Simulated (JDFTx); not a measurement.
Consider Ti2O.

The calculation's input:

```
lattice \
    5.5168664482    -2.7584332241     0.0000000000 \
    0.0000000000     4.7777464934     0.0000000000 \
    0.0000000000     0.0000000000     8.9062792254
coords-type Lattice
ion Ti     0.3420910000     0.6617090000     0.7291450000 1
ion Ti     0.6720700000     0.3432450000     0.2837040000 1
ion O      0.0126580000     0.0112720000     0.0012250000 1

ion-species pseudo/Ti.upf
ion-species pseudo/O.upf
elec-cutoff 42 336
elec-ex-corr gga-PBE
kpoint-folding 10 10 6
elec-smearing Fermi 0.0018374661
elec-n-bands 22
electronic-SCF nIterations 100 energyDiffThreshold 1e-09
electronic-minimize nIterations 30 energyDiffThreshold 1e-7
converge-empty-states yes
forces-output-coords Cartesian

dump-name run.$VAR
dump End Ecomponents EigStats BandEigs Kpoints Forces Stress ElecDensity Dtot KEdensity
```

Run with:

```sh
jdftx -c 1 -i Ti2O.in -o Ti2O.out
```

Below, planes, directions and counts refer to the conventional cell (a = 2.92 Å, b = 2.92 Å, c = 4.71 Å, α = 90.00°, β = 90.00°, γ = 120.00°).

Space group P1; changed on purpose from its base cell (atoms moved at random by about 0.05 A); not relaxed (largest force 1.1 eV/Å); computed pressure about 12 GPa in this cell.

The calculation used Kohn-Sham DFT of a periodic cell, PBE, PseudoDojo-SR-PBE-0.5-standard in JDFTx 1.7.0 (patched build).

> What can the converged valence pseudo-density and electron localisation function tell about the bonding?

Ti–Ti (2.66 Å): the density is about 0.27 e/Å³ at the midpoint; the ELF is about 0.20 at the midpoint (no shared electron pair shows on this line).
Ti–O (2.14 Å): ρ at the midpoint is about 0.43 e/Å³; the ELF is about 0.10 at the midpoint; no shared electron pair shows on this line.
The ELF has a maximum of about 0.85 in the space between the atoms, 1.7 Å from four Ti atoms, on no atom or two-centre bond.

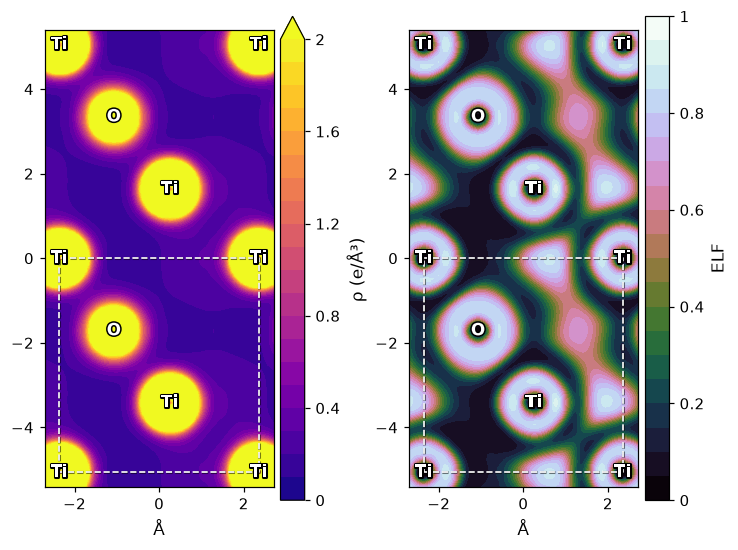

Computed valence pseudo-density and electron localisation function on the (110) plane of the conventional cell, in this order. 

In a pseudopotential calculation such maps are meaningful between the atoms, not at the nuclei.

The PBE single point behind this (3 atoms in its input) needed 37 min of wall time on one thread of Arm Neoverse V1. The host was shared with other jobs, which can slow a run.
